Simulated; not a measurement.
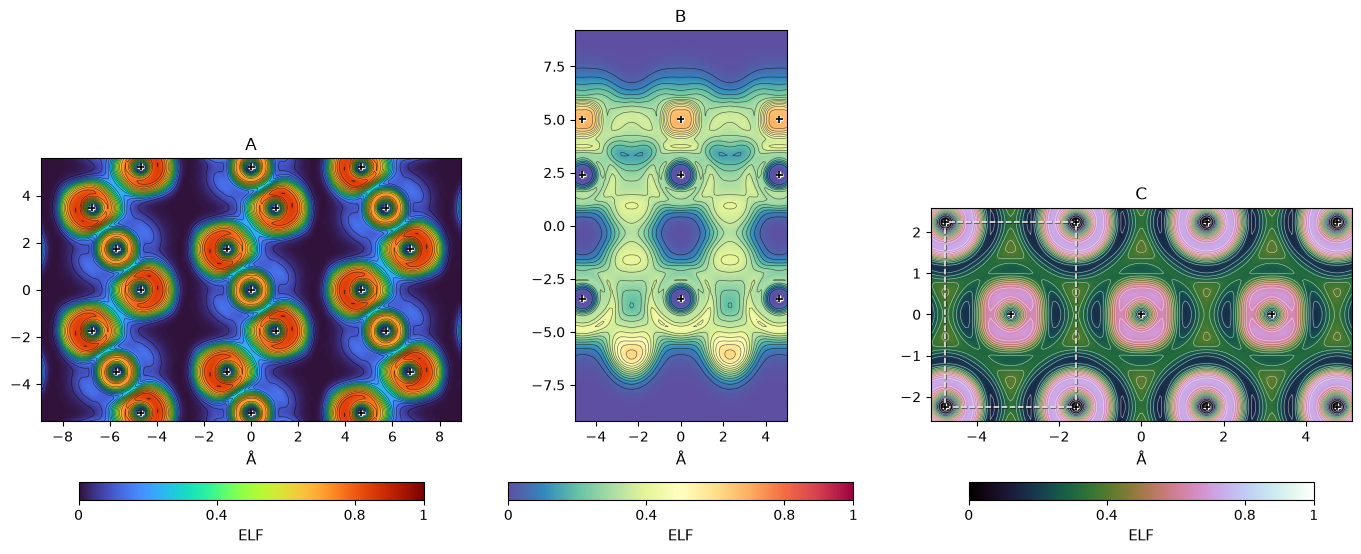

The electron localisation function of 3 systems, each on a plane through atoms (crosses mark nuclei in the plane).

The calculation used DFT PBE, scalar-relativistic, plane waves, PAW.

System 1: WN2, the (110) plane of the conventional cell. Space group R-3m.

System 2: Sn2Pt (slab), the (010) plane of the calculation cell, a cut from vacuum to vacuum. 

```yaml
crystal:
  lattice:
    - [4.63402, 0.00000, 0.00000]
    - [-2.31701, 4.01318, 0.00000]
    - [0.00000, 0.00000, 25.40506]
  atoms:
    - { symbol: Sn, position: [0.66667, 0.33333, 0.29966] }
    - { symbol: Sn, position: [0.00000, 0.00000, 0.36116] }
    - { symbol: Pt, position: [0.66667, 0.33333, 0.41012] }
    - { symbol: Sn, position: [0.33333, 0.66667, 0.44570] }
    - { symbol: Sn, position: [0.66667, 0.33333, 0.51896] }
    - { symbol: Pt, position: [0.33333, 0.66667, 0.55800] }
    - { symbol: Sn, position: [0.00000, 0.00000, 0.59141] }
    - { symbol: Sn, position: [0.33333, 0.66667, 0.67729] }
    - { symbol: Pt, position: [0.00000, 0.00000, 0.69355] }
```

System 3: TaRu, the (011) plane of the conventional cell. Space group Pm-3m; computed without spin polarisation.

```
Ta Ru
1.0
     3.17367    0.00000    0.00000
     0.00000    3.17367    0.00000
     0.00000    0.00000    3.17367
Ta Ru
1 1
Direct
  0.50000 0.50000 0.50000
  0.00000 0.00000 0.00000
```

Question: Match each panel to its system.

Answer: Panel A is system 1, WN2: the plane holds W and N. W–N (2.03 Å): the ELF peaks at about 0.80 in the valence shell of N, 0.6 Å from its nucleus, and drops to about 0.25 between the two atoms. Panel B is system 2, Sn2Pt: the plane holds Sn and Pt. Sn–Pt (2.59 Å): the ELF is about 0.40 at the midpoint. Panel C is system 3, TaRu: the plane holds Ta and Ru. Ta–Ru (2.75 Å): the ELF is about 0.30 at the midpoint; no shared electron pair shows on this line.

Wall times: PBE single point (2 runs, 2 to 3 atoms), 0.83 to 6 s each on 4 threads of Arm Neoverse V1; PBE relaxation (9 atoms), 1.8 min on 4 threads of Arm Neoverse V2. Launch command of the longest: `dft run input.yaml --threads 4 --pin off --max-ram 10240MiB --backend cpu --events-out ev --progress --plain --runs-dir out`. This isn't a like-for-like benchmark. The hosts were shared with other jobs. The program was a development build.
